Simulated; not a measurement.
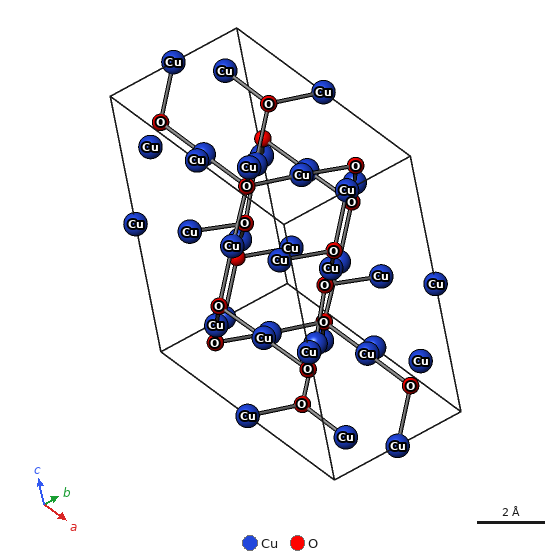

This ball-and-stick model is shown slightly off an axis. The parallelepiped is the supercell. The host is Cu₂O, in a cell of 42 sites, and the cell carries a charge of -1.

### How does this supercell depart from the perfect host?

A copper vacancy. Around the empty site lie two O at about 1.7 Å.

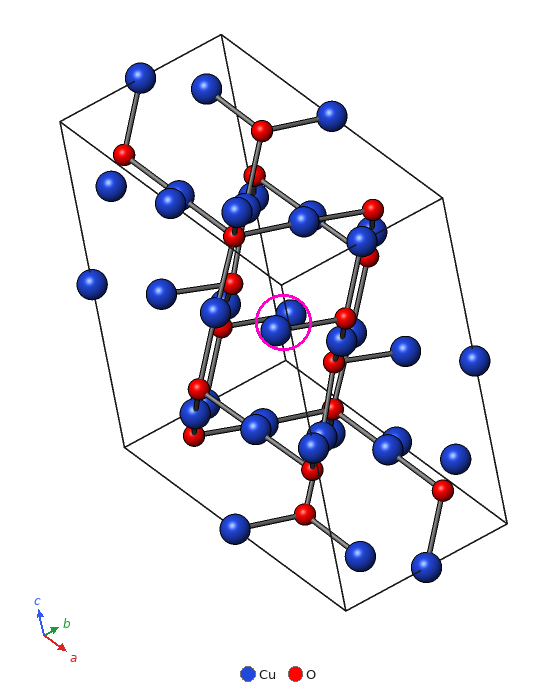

The same cell with a ring at the defect's site.

Source of the structure: a structure listed in the Materials Project, repeated into a supercell with a point defect put in. Earlier steps of the study may have refined or changed the cell and positions. It was set up as input for a calculation with the program.

The PBE relaxation behind this (41 atoms in its input) was stopped at its time limit after 18 min of wall time on 4 threads of Intel Xeon at 2.7 GHz, with a peak memory of 6.1 GiB. The machine was shared, and the program was a development build.
